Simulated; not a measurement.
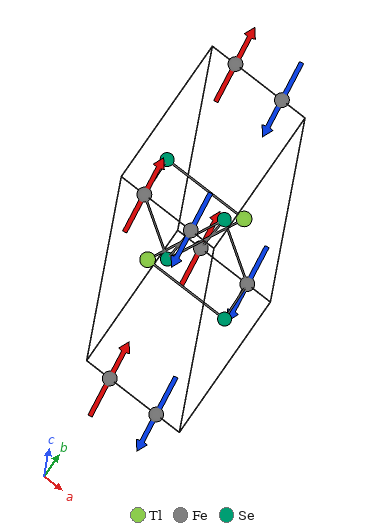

Crystal structure, ball-and-stick style, seen from a general direction. Lines trace the edges of the simulation cell. Arrows are the site magnetic moments above 0.25 μB (those induced on non-metal atoms are left out); longer means larger, in their computed directions (spin part only); red points roughly along the largest moment (counted as +), blue roughly against it and purple across it.

This is the state reached for TlFeSe2. Theory: DFT, PAW plane waves, PBEsol, spin-orbit. Numerical settings: plane waves up to 420 eV, a 4×4×3 mesh of k-points, Fermi-Dirac smearing of 0.043 eV, spinor wavefunctions.

> What is the magnetic arrangement?

Antiferromagnetic (within this cell). Site moments: 1 Fe +2.6 μB and 1 Fe −2.6 μB. The net spin moment of the whole cell is 0.0 μB.

About the cell: it is a structure as deposited in the Crystallography Open Database, scaled to 98.5 % of the listed volume, and it is unrelaxed. It was run through an electronic-structure code as a DFT input.

Run time: the run behind this (8 atoms in its input) took 8.4 min on 4 threads (processor not recorded). The program was a development build.
